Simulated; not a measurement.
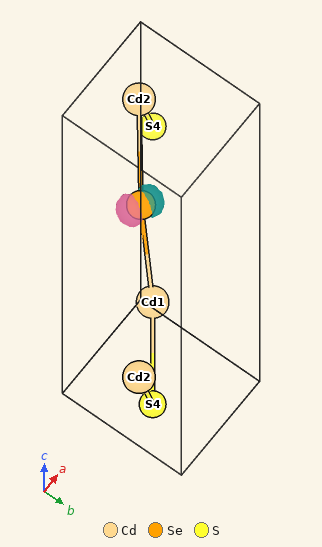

Cd₂SeS: one atom of the 4-atom cell (and its periodic copies) was moved a little. Density after less density before, teal at +1.5 and pink at −1.5 e/Å³, seen at an oblique angle; cell a = 4.30 Å, b = 4.30 Å, c = 7.01 Å, α = 90.00°, β = 90.00°, γ = 120.00°. The lobes lie largely inside the PAW sphere, where the density is a smoothed one.

Space group P3m1; the calculation finds a residual pressure of about −3 GPa at this fixed cell. The cell comes from a database of computed structures, not from a measurement.

Computed with DFT PBEsol, scalar-relativistic, plane waves, PAW.

Q: Find the displaced atom and its direction.

A: Se3 moved towards the teal lobe, up and to the right in the picture. In the run the shift was 0.05 Å roughly along [2 2 1] in the axes of the cell drawn.

Q: What restoring force does the calculation give for this move?

A: The force on it changes by 0.24 eV/Å along the move, against it: a stiffness of about 4.8 eV/Å² for this sublattice shift.

Time and hardware: of two timed runs behind this (inputs of 4 atoms), the shorter took 80 s of wall time and the longer 2.8 min, on one thread of Arm Neoverse N1. The hosts were shared, and the program was a development build.
